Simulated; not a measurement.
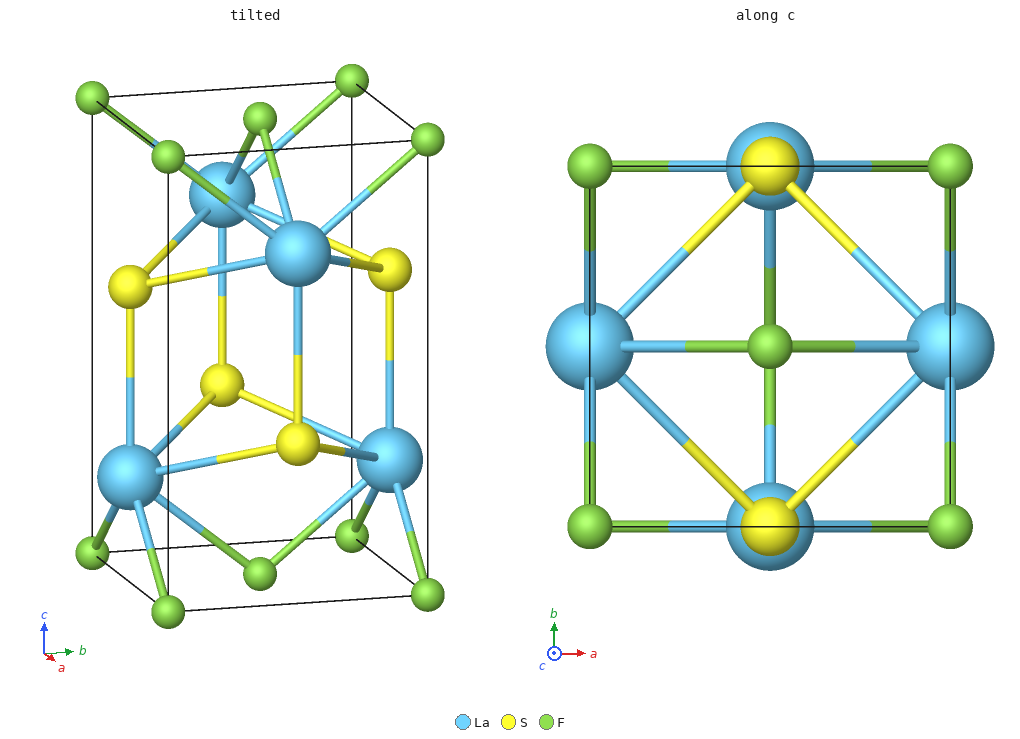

A ball-and-stick rendering, viewed slightly off an axis and along the c axis. Atoms at the boundary of the conventional unit cell (the box) are drawn once for each face, edge or corner they touch.

LaSF, space group P4/nmm (No. 129), a = 4.00 Å, b = 4.00 Å, c = 6.92 Å, α = 90.00°, β = 90.00°, γ = 90.00°.

Results below were computed with an electronic-structure code, DFT PBE, spin-orbit coupling, plane waves, PAW; the settings were cutoff 420 eV, a 6×6×4 grid in reciprocal space, Gaussian smearing of 0.05 eV, no moments seeded, so the run stays non-magnetic, spinor wavefunctions.

> Is it conducting or gapped at this level?

A semiconductor at this level, with a gap of 1.36 eV on the k-mesh (the true edges may lie between mesh points, so the gap can be somewhat smaller).

The cell started as a structure based on an entry of the Crystallography Open Database. It was relaxed at fixed volume with the program, DFT PBE, spin-orbit coupling, plane waves, PAW.

At this level of theory the cell isn't at rest (compressed, at 4 GPa), so its distances can differ from those at equilibrium, the more so the softer the solid.

Timing: the PBE fixed-volume relaxation with spin-orbit coupling behind this (6 atoms in its input) took 72 s of wall time on 4 threads of Intel Xeon Platinum 8259CL (Skylake/Cascade Lake), with a peak memory of 1.1 GiB. The host was shared, and the program was a development build.
